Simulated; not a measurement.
Consider LuGaCuO4.

Space group R3m; the calculation finds a residual pressure of about 2 GPa at this fixed cell; spin-polarised. It comes out metallic at this level (no Hubbard term), which in such compounds can be an artefact. Net moment 1.0 μB in the 7-atom cell of the calculation; other magnetic orders weren't tried. The cell comes from a database of computed structures, not from a measurement.

```cif
data_structure
_symmetry_space_group_name_H-M 'P 1'
_symmetry_Int_Tables_number 1
_cell_length_a 3.4888
_cell_length_b 3.4888
_cell_length_c 24.0824
_cell_angle_alpha 90.000
_cell_angle_beta 90.000
_cell_angle_gamma 120.000
_cell_volume 253.86
loop_
_atom_site_label
_atom_site_type_symbol
_atom_site_fract_x
_atom_site_fract_y
_atom_site_fract_z
_atom_site_occupancy
Lu1 Lu 0.00000 0.00000 0.99701 1
Lu2 Lu 0.66667 0.33333 0.33035 1
Lu3 Lu 0.33333 0.66667 0.66368 1
Ga1 Ga 0.00000 0.00000 0.78720 1
Ga2 Ga 0.66667 0.33333 0.12053 1
Ga3 Ga 0.33333 0.66667 0.45387 1
Cu1 Cu 0.66667 0.33333 0.54535 1
Cu2 Cu 0.33333 0.66667 0.87868 1
Cu3 Cu 0.00000 0.00000 0.21202 1
O1 O 0.66667 0.33333 0.62664 1
O2 O 0.33333 0.66667 0.95997 1
O3 O 0.00000 0.00000 0.29331 1
O4 O 0.00000 0.00000 0.70889 1
O5 O 0.66667 0.33333 0.04222 1
O6 O 0.33333 0.66667 0.37556 1
O7 O 0.66667 0.33333 0.45804 1
O8 O 0.33333 0.66667 0.79137 1
O9 O 0.00000 0.00000 0.12471 1
O10 O 0.00000 0.00000 0.86747 1
O11 O 0.66667 0.33333 0.20080 1
O12 O 0.33333 0.66667 0.53413 1
```

Method: DFT PBE, scalar-relativistic, plane waves, PAW.

### What makes up the frontier states of this crystal?

Only one spin has states at and just above the Fermi level: the calculation gives a half-metallic state. The states at the Fermi level: Cu 3d (55 %) and O 2p (40 %) by Löwdin projection on a minimal orbital set; in space Cu about 60 %, O about 40 %, Lu little and Ga little.

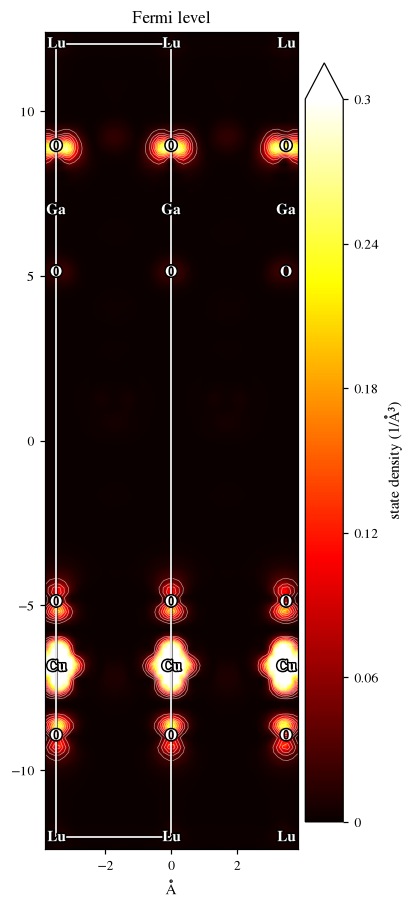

Computed densities of these states (window −0.25 to +0.25 eV about the Fermi level) on the (100) plane of the conventional cell.

In a PAW calculation such maps are meaningful between the atoms, not at the nuclei.

The run took 100 s on 2 threads of Arm Neoverse V1 (shared host), peak memory 1.2 GiB.
